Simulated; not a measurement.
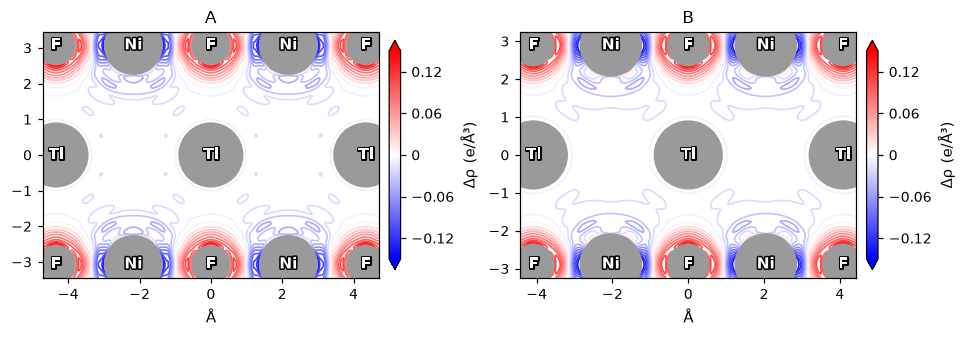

TlNiF₃: deformation density on the (110) plane of the conventional cell at two volumes, with the same fractional coordinates and one colour scale. Grey discs cover the cores.

Space group Pm-3m; spin-polarised. Effective Hubbard U: 6.2 eV on Ni d. The cell comes from a database of computed structures, not from a measurement.

Level of theory: DFT PBE+U, scalar-relativistic, plane waves, PAW.

Question: Which panel is the larger cell, by how much, and what changes?

Answer: A is the larger cell: A has 120 % of the volume of B.
- The pressure is 5.6 GPa in B and −6.5 GPa in A.
- Bader charges in B: Tl +0.87, Ni +1.47 and F −0.78 e; in A: Tl +0.88, Ni +1.48 and F −0.78 e.
- The rearranged charge is 0.23 e an atom in B and 0.26 e in A.
- The net moment is 2.00 μB a cell in B and 2.00 μB in A.

Run times: 40 s (base cell) and 66 s (scaled cell), on 2 threads of Arm Neoverse N1 (shared host).
